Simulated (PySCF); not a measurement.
**A series of single points on CdTe**

System: CdTe (F-43m, 2 atoms in the cell).
Method: Kohn-Sham DFT of a periodic cell in Gaussian orbitals, LDA, DZVP-MOLOPT-SR/GTH-PBE, no spin polarisation (PySCF 2.14.0).

The 7 runs differ only in the geometry, by an even scaling of the cell at fixed fractional positions. The structure derives from an entry of the Crystallography Open Database.

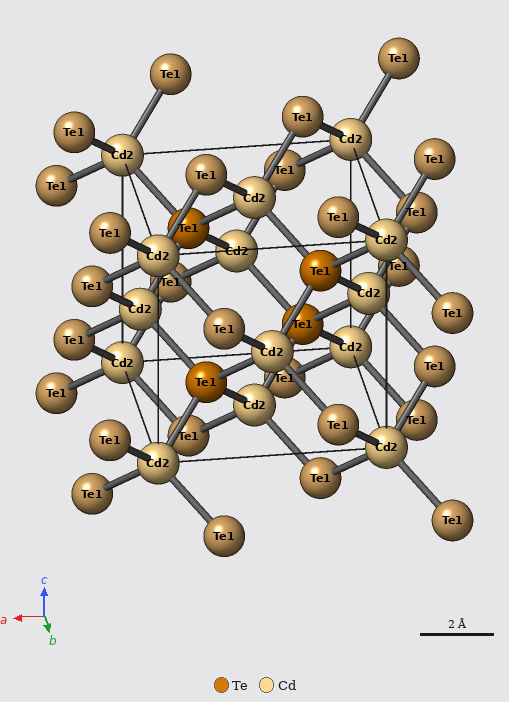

Figure 1. The structure of run 4 (ball-and-stick view of the cell 4 times as large as that of the calculation, set on its symmetry axes, seen at an oblique angle; neighbours outside the cell are drawn fainter; atoms are numbered from 1 in the order of the input). An atom can appear more than once, as a periodic image.

## The input of run 4
```python
import json
import numpy as np
from pyscf.pbc import gto, scf, dft, df

cell = gto.Cell()
cell.basis = {'Cd': 'DZVP-MOLOPT-SR-GTH-q12', 'Te': 'DZVP-MOLOPT-SR-GTH-q6'}
cell.pseudo = {'Cd': 'GTH-PBE-q12', 'Te': 'GTH-PBE-q6'}
cell.fromfile('POSCAR', format='poscar')
cell.ke_cutoff = 78  # hartree
cell.exp_to_discard = 0.02
cell.precision = 1e-08
cell.space_group_symmetry = True
cell.symmorphic = False
cell.max_memory = 5880  # MB
cell.verbose = 4
cell.build()

res = {}
kpts = cell.make_kpts([4, 4, 4], space_group_symmetry=True, time_reversal_symmetry=True)
cell.space_group_symmetry = False  # the mesh holds the operations; no search on the supercells of the integral code
mf = dft.KRKS(cell, kpts, xc='LDA_X,LDA_C_PW')
mf = mf.multigrid_numint()
mf = mf.smearing(sigma=0.00183747, method='fermi')  # hartree
mf.conv_tol = 1e-07
mf.max_cycle = 60

mf.kernel()
res.update(converged=bool(mf.converged), e_tot=mf.e_tot, nelec=cell.nelectron, nao=cell.nao, mesh=list(map(int, cell.mesh)), a=cell.lattice_vectors().tolist(), coords=cell.atom_coords().tolist(),
           mo_energy=[np.real(x).tolist() for x in mf.mo_energy], mo_occ=[np.real(x).tolist() for x in mf.mo_occ])
res.update(e_free=mf.e_free, e_zero=mf.e_zero)
res.update(kpts=kpts.kpts_scaled_ibz.tolist(), weights=kpts.weights_ibz.tolist())
res['parts'] = {k: float(np.real(v)) for k, v in mf.scf_summary.items() if np.isscalar(v)}
json.dump(res, open('results.json', 'w'))
if not mf.converged:
    raise SystemExit('SCF not converged')

print('levels (eV)')
for i, kp in enumerate(res['kpts'][:40]):
    print('k %7.4f %7.4f %7.4f  ' % tuple(kp), ' '.join('%.3f' % (x * 27.211386) for x in res['mo_energy'][i][:14]))

mf = mf.to_khf()  # unfold to the whole mesh
kpts = mf.kpts
# Mulliken populations
dm, s = np.asarray(mf.make_rdm1()), np.asarray(mf.get_ovlp())
sites = cell.aoslice_by_atom()[:, 2:]
tot = np.einsum('kij,kji->i', dm, s).real / len(kpts)
res['mulliken'] = [cell.atom_charge(i) - tot[a0:a1].sum() for i, (a0, a1) in enumerate(sites)]
print('Mulliken charges', np.round(res['mulliken'], 5))
res['done'] = True
json.dump(res, open('results.json', 'w'))
```

## File POSCAR of run 4
```
CdTe
1.0
    0.0000000000      3.2050000000      3.2050000000
    3.2050000000      0.0000000000      3.2050000000
    3.2050000000      3.2050000000      0.0000000000
Te Cd
1 1
Direct
    0.7500000000      0.7500000000      0.7500000000
    0.0000000000      0.0000000000      0.0000000000
```

Command:
```bash
OMP_NUM_THREADS=4 python -u run.py > log
```

Run 2 differs from it as follows:
```diff
-    0.0000000000      3.2050000000      3.2050000000
-    3.2050000000      0.0000000000      3.2050000000
-    3.2050000000      3.2050000000      0.0000000000
+    0.0000000000      3.1616838793      3.1616838793
+    3.1616838793      0.0000000000      3.1616838793
+    3.1616838793      3.1616838793      0.0000000000
```

## Results, with one run withheld

| run | volume per atom (Å³) | free energy per atom, from the lowest run given (meV) | gap on the mesh (eV) |
| --- | --- | --- | --- |
| 1 | 30.947 | 65.99 | 0.92 |
| 2 | 31.605 | ? | ? |
| 3 | 32.263 | 25.24 | 0.76 |
| 4 | 32.922 | 12.65 | 0.69 |
| 5 | 33.580 | 4.57 | 0.62 |
| 6 | 34.239 | 0.49 | 0.55 |
| 7 | 34.897 | 0.00 | 0.49 |

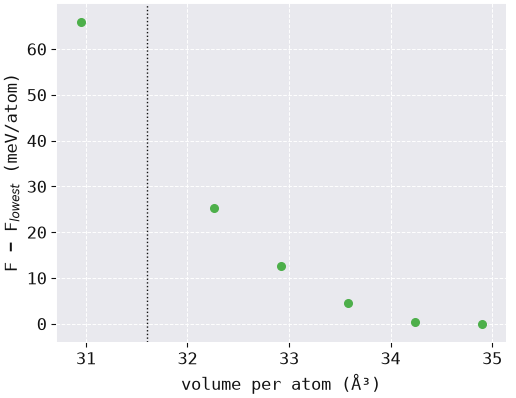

Figure 2. Free energy per atom of the runs given; the dotted line marks run 2.

What should run 2 give?

A cubic polynomial in V^(−2/3) (the Birch–Murnaghan form), fitted to the 6 runs given, misses them by under 0.01 meV per atom. With x = V^(−2/3) − 0.09701 Å⁻², it reads F = 10.101 + 7057.3 x + 1.2223e+06 x² + 5.1286e+06 x³ (meV per atom). At run 2 it gives 42.81 meV per atom, and the run itself gives 42.81. The fit has its minimum at 34.660 Å³ per atom, where V d²F/dV² gives 42.8 GPa: the bulk modulus at this level, since symmetry fixes the shape and the positions. The gap on the mesh goes, without turning, from 0.92 eV in run 1 to 0.49 eV in run 7; run 2 has 0.84 eV. These are gaps of this functional on this mesh, which can miss the band edges; they aren't the measured gap.

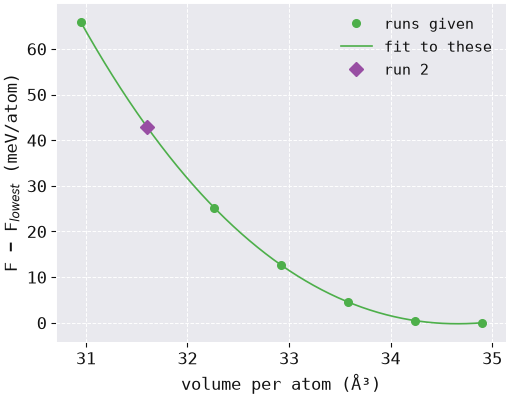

Figure 3. The fit and the withheld run.

## Output, shortened to warnings, some set-up lines, iterations and results (run 2)
```
k-points in IBZ                         weights
[...]
cycle= 1 E= -54.1209920319649  delta_E= 0.0637  |g|= 0.262  |ddm|= 7.11
cycle= 2 E= -54.1235829295521  delta_E= -0.00259  |g|= 0.216  |ddm|= 2.65
cycle= 3 E= -54.1274042761186  delta_E= -0.00382  |g|= 0.0265  |ddm|= 1.22
cycle= 4 E= -54.1274655662326  delta_E= -6.13e-05  |g|= 0.00268  |ddm|= 0.105
cycle= 5 E= -54.1274661329255  delta_E= -5.67e-07  |g|= 8.78e-05  |ddm|= 0.00775
cycle= 6 E= -54.1274661334978  delta_E= -5.72e-10  |g|= 2.52e-06  |ddm|= 0.000299
    sigma = 0.00183747  Optimized mu = 0.241223493643  entropy = 0.000226446170827
nelec by numeric integration = 18.000000000001602
    Total E(T) = -54.1274661335171  Free energy = -54.1274665496051  E0 = -54.1274663415611
Extra cycle  E= -54.1274661335171  delta_E= -1.92e-11  |g|= 2.35e-06  |ddm|= 1.87e-05
converged SCF energy = -54.1274661335171
levels (eV)
k  0.0000  0.0000  0.0000   -5.588 -2.426 -2.426 -2.426 -2.088 -2.088 6.116 6.116 6.116 6.957 10.474 10.474 10.474 15.859
k  0.5000  0.5000  0.0000   -4.927 -2.245 -2.209 -2.209 -2.041 -1.515 1.233 3.861 3.861 8.235 8.538 15.728 15.966 15.966
k  0.5000  0.5000  0.5000   -5.083 -2.344 -2.344 -2.072 -2.072 -1.673 1.022 5.164 5.164 7.814 11.103 11.103 13.345 15.919
k  0.7500  0.5000  0.2500   -4.932 -2.265 -2.263 -2.127 -2.086 -1.391 1.352 3.337 3.408 10.612 10.741 11.681 12.275 16.645
k  0.7500  0.7500  0.0000   -5.258 -2.325 -2.325 -2.260 -2.074 -2.064 3.167 4.773 4.773 8.896 9.366 12.765 12.765 13.116
k  0.7500  0.7500  0.2500   -5.009 -2.304 -2.274 -2.147 -2.062 -1.622 1.480 3.607 4.434 8.889 10.720 12.332 12.978 15.778
k  0.7500  0.7500  0.5000   -5.091 -2.321 -2.321 -2.100 -2.097 -1.797 1.926 3.513 5.118 9.302 11.420 11.849 11.936 14.281
k  0.7500  0.7500  0.7500   -5.340 -2.380 -2.380 -2.211 -2.088 -2.088 3.029 5.578 5.578 8.075 11.124 11.124 11.737 14.821
Mulliken charges [ 0.35331 -0.35331]
```

Cost: 7 timed runs behind this (inputs of 2 atoms) took 4.8 to 6.6 min of wall time each (median 5.7 min), on 4 threads of Intel Xeon at 2.5 GHz (Skylake/Cascade Lake). The hosts were shared with other jobs.
